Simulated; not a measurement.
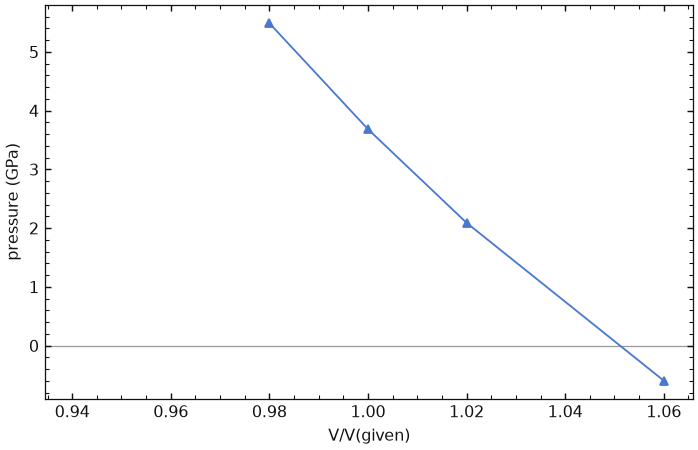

Plotted: pressure against V/V(given) for YbPd, space group Pm-3m (No. 221).

Cell as given: a = 3.447 Å, b = 3.447 Å, c = 3.447 Å, α = 90.00°, β = 90.00°, γ = 90.00°; 2 atoms.

Computed with an electronic-structure code: periodic Kohn-Sham DFT of a crystal at fixed atoms, scaled to the stated factor times the given cell; pressure positive in compression. Level: PBE.

```
       setting            value
        method  frozen-core PAW
    relativity           scalar
        k mesh         11×11×11
   occupations      Fermi–Dirac
smearing width          0.03 eV
   wave cutoff           420 eV
       PAW set           soft_2
```

V(given) is 20.48 Å³/atom.

The point at V/V(given) 0.941 is left out of the plot. What does the calculation give there?

```json
{"V/V(given)": "0.941", "pressure (GPa)": "9.7"}
```

Limits of the calculation: no spin-orbit coupling on heavy atoms; open f shell, the state may not be the lowest; small gap, it may come from the mesh.

Run times: 5 timed runs behind this (inputs of 2 atoms) took 3.8 to 11 s of wall time each (median 3.9 s), on one thread (processor not recorded). The program was a development build.
